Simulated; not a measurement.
Input of the run:

```
crystal:
  lattice:
    - [4.5655890777, 0.0, 0.0]
    - [0.0, 4.5655890777, 0.0]
    - [0.0, 0.0, 10.5641459371]
  atoms:
    - { symbol: Ca, position: [0.0, 0.5, 0.7466303631] }
    - { symbol: Ca, position: [0.5, 0.0, 0.2533696369] }
    - { symbol: Mn, position: [0.0, 0.0, 0.0], spin: 4.0 }
    - { symbol: Mn, position: [0.5, 0.5, 0.0], spin: 4.0 }
    - { symbol: Bi, position: [0.0, 0.0, 0.5] }
    - { symbol: Bi, position: [0.5, 0.5, 0.5] }
    - { symbol: Bi, position: [0.0, 0.5, 0.1582257065] }
    - { symbol: Bi, position: [0.5, 0.0, 0.8417742935] }
basis:
  ecutwfc: 500
kpoints:
  mp_grid: { grid: [8, 8, 4] }
  band_path:
    path:
      - [[0.0, 0.0, 0.0], [0.0, 0.5, 0.0], [0.5, 0.5, 0.0], [0.0, 0.0, 0.0], [0.0, 0.0, 0.5], [0.0, 0.5, 0.5], [0.5, 0.5, 0.5], [0.0, 0.0, 0.5]]
      - [[0.0, 0.5, 0.0], [0.0, 0.5, 0.5]]
      - [[0.5, 0.5, 0.0], [0.5, 0.5, 0.5]]
    npoints: 14
hamiltonian:
  xc: r2scan
scf:
  occupations: { method: gaussian, width: 0.1 }
  n_extra_bands: 20
output:
  forces: true
  stress: true
  eigenvalues: true
  populations: true
  dos: { projected: true, de: 0.02, nscf_kmesh: { grid: [12, 12, 6] } }
  bader: true
  write_density: true
  write_potential: true
  elf: true
  volumetric_format: npy
magnetization:
  spin_polarized: true
```

Run as:
```bash
dft run input.yaml --threads 2 --pin off --max-ram 5120MiB --backend cpu --events-out ev --progress --plain --runs-dir out
```

Predict the main features of the band structure. The path is Γ–X–M–Γ–Z–R–A–Z|X–R|M–A.

A metal: 5 spin-up and 2 spin-down bands cross the Fermi level along this path. Bands cross the Fermi level on Γ–X, X–M, M–Γ, Γ–Z, Z–R, R–A, A–Z and X–R, and not on M–A. At M the nearest levels lie 0.39 eV below and 0.50 eV above the Fermi level.

The run may have settled in a state above the lowest, so this need not be the ground state. The atoms aren't at rest in this cell (largest force 0.4 eV/Å), so the relaxed material can differ. Spin-orbit coupling is left out, which matters for Bi.

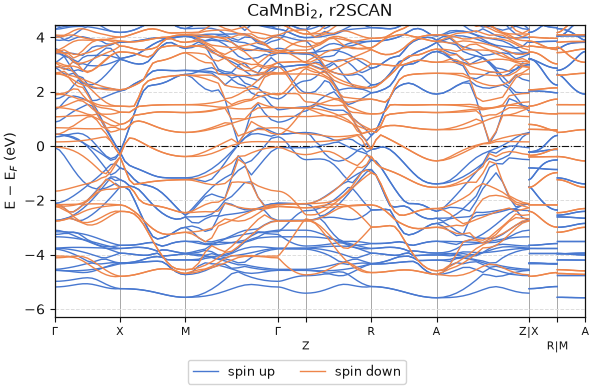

Band structure. Energies are counted from the Fermi level.

Cost: the r2SCAN single point behind this (8 atoms in its input) needed 6.5 min on 2 threads of Arm Neoverse V2, with a peak memory of 2.6 GiB. The host was shared, so the time is rough. The program was a development build.
